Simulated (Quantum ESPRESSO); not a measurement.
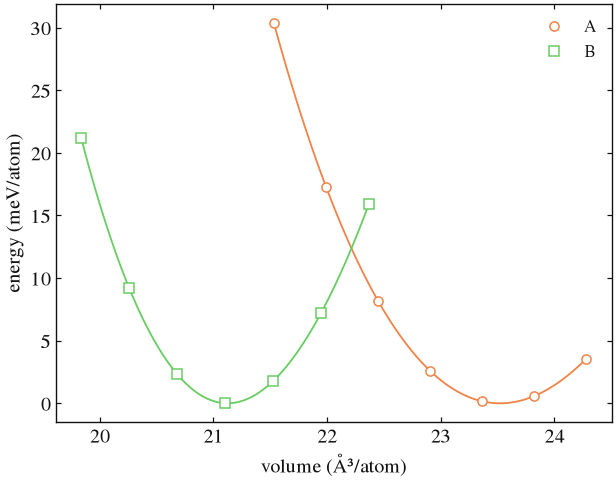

The figure compares two calculations of the energy against volume, each curve from its own zero. The first is for YGa₂, space group P6/mmm (No. 191).

The cell holds 3 atoms.

Computed with Quantum ESPRESSO 7.5: plane-wave DFT, no spin polarisation; energies at scaled volumes of the given cell, shape and fractions fixed, counted from the fit's minimum, third-order Birch-Murnaghan fit. Level: PBE.

k mesh 7×7×7; occupations Fermi–Dirac; smearing width 0.05 eV; potentials SSSP 1.3 efficiency PBE; wave cutoff 952.4 eV; density cutoff 7619 eV.

In the second, Y is replaced by Ca on all its sites, which gives CaGa₂ in the same structure.

**Which of A and B is the second calculation, and what did the change do?**

A. The equilibrium volume rises from 21.12 to 23.52 Å³/atom (+11 %) and the bulk modulus falls from 77.2 to 49.3 GPa (−36 %).

For both, limits of the calculation: shape and atomic fractions are frozen while scaling, which makes layered, chain and framework solids too stiff.

V0 and the bulk modulus come from third-order Birch–Murnaghan fits.

Of two timed runs behind this (PBE equation of state; inputs of 3 atoms), the shorter needed 18 min of wall time and the longer 24 min, on one thread of Arm Neoverse V1 or Arm Neoverse V2. Launch command: `OMP_NUM_THREADS=1 pw.x -in pw.in > pw.out`. The hosts were shared with other jobs.
